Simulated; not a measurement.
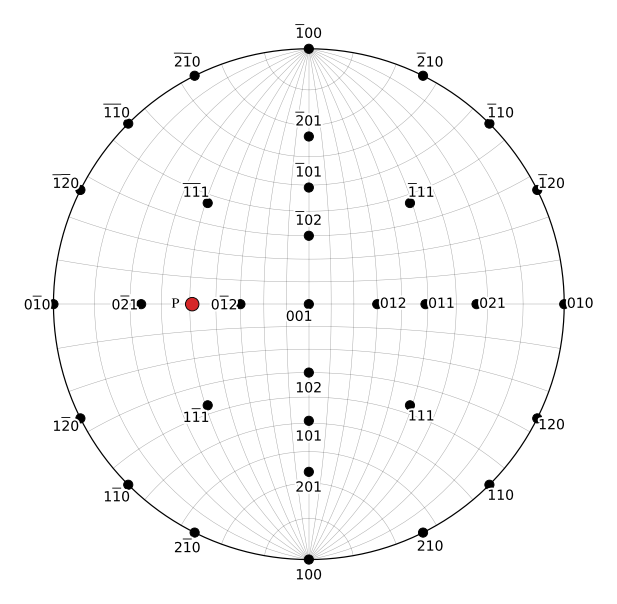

Stereographic projection of plane normals (upper hemisphere) centred on (0 0 1). Crystal: ZnPd, a calculation's input that goes back to an entry of the Crystallography Open Database (an earlier step may have relaxed or displaced it). Symmetry computed with spglib at a tolerance of 0.002 Å; standard conventional cell.

a = 2.899 Å, b = 2.899 Å, c = 3.346 Å, α = 90.00°, β = 90.00°, γ = 90.00°.

Index the pole marked P.

P is (0 −1 1), 49.1° from the centre.

What is the angle between the normals of (−1 0 2) and (−1 −1 1), and what are their d_hkl = 1/|g|?

41.1°; d = 1.449 Å and 1.748 Å.

Cost: the PBE single point behind this (2 atoms in its input) took 5.5 s of wall time on one thread (processor not recorded). The program was a development build.
